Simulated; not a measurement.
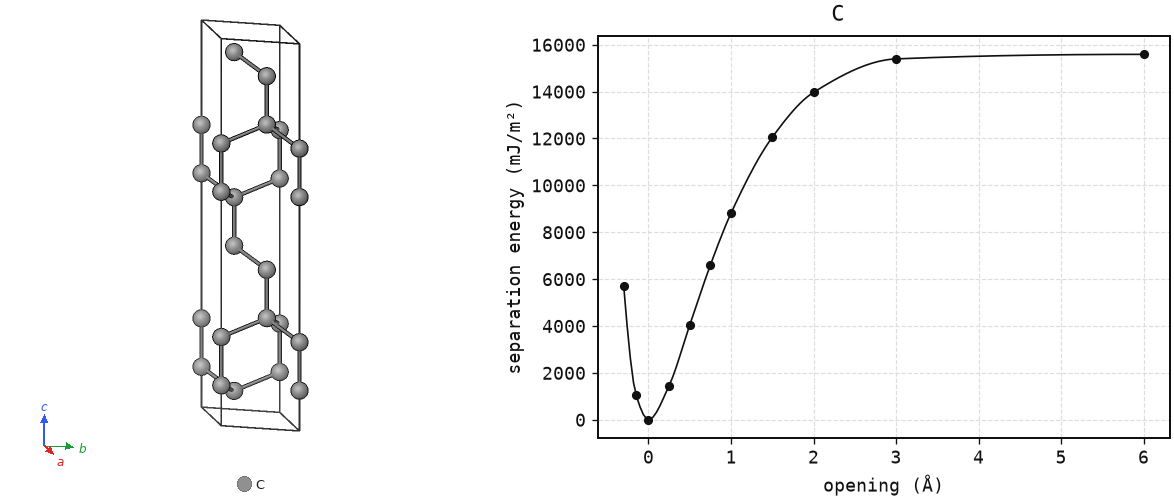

The picture above shows the separation energy against opening for C, space group Fd-3m (No. 227). The cell is drawn beside the plot.

Starting cell:
```yaml
crystal:
  lattice:
    - [1.78014, -1.78014, 0.00000]
    - [1.78014, 0.00000, -1.78014]
    - [7.12057, 7.12057, 7.12057]
  atoms:
    - { symbol: C, position: [0.66667, 0.66667, 0.27087] }
    - { symbol: C, position: [0.00000, 0.00000, 0.10420] }
    - { symbol: C, position: [0.33333, 0.33333, 0.43753] }
    - { symbol: C, position: [0.66667, 0.66667, 0.77087] }
    - { symbol: C, position: [0.00000, 0.00000, 0.60420] }
    - { symbol: C, position: [0.33333, 0.33333, 0.93753] }
    - { symbol: C, position: [0.66667, 0.66667, 0.39587] }
    - { symbol: C, position: [0.00000, 0.00000, 0.22920] }
    - { symbol: C, position: [0.33333, 0.33333, 0.56253] }
    - { symbol: C, position: [0.66667, 0.66667, 0.89587] }
    - { symbol: C, position: [0.00000, 0.00000, 0.72920] }
    - { symbol: C, position: [0.33333, 0.33333, 0.06253] }
```

How it was computed, with an electronic-structure code: rigid opening of a crystal across a plane by lengthening cell vector c along the normal, one cut a cell, unrelaxed, by plane-wave density functional theory with PAW datasets, free energies less that of the undisturbed cell; scalar-relativistic. Level: r2SCAN, no spin polarisation.

```json
{"setting": "wave cutoff", "value": "500 eV"}
{"setting": "k mesh", "value": "10×10×2"}
{"setting": "occupations", "value": "Gaussian"}
{"setting": "smearing width", "value": "0.05 eV"}
{"setting": "k shift", "value": "(0, 0, 0) (mesh steps)"}
{"setting": "start", "value": "relaxed"}
{"setting": "height of the cut", "value": "0 (fraction of cell vector c)"}
```

What work of separation does the curve reach?

The energy levels off at about 15600 mJ/m², the work of separating the two rigid halves, or 7790 mJ/m² for each new face on average.

Is the given structure stable along this path?

Yes: the energy rises on both sides of the starting structure, which is therefore a minimum along this path.

What does the calculation give for the greatest sampled traction?

106 GPa.

What does the calculation give for the opening at greatest traction?

0.5 Å.

What does the calculation give for the spacing at cut?

1.54 Å.

Keep in mind: gap closes along the scan on a mesh chosen for the insulator.

Time and hardware: 11 of the runs behind this (r2SCAN single point; inputs of 12 atoms) took 5.2 to 12 s of wall time each (median 6.1 s), on 2 threads of Arm Neoverse V1. Launch command: `dft run input.yaml --threads 2 --pin off --max-ram 5120MiB --backend cpu --events-out ev --progress --plain --runs-dir out`. The hosts were shared, and the program was a development build.
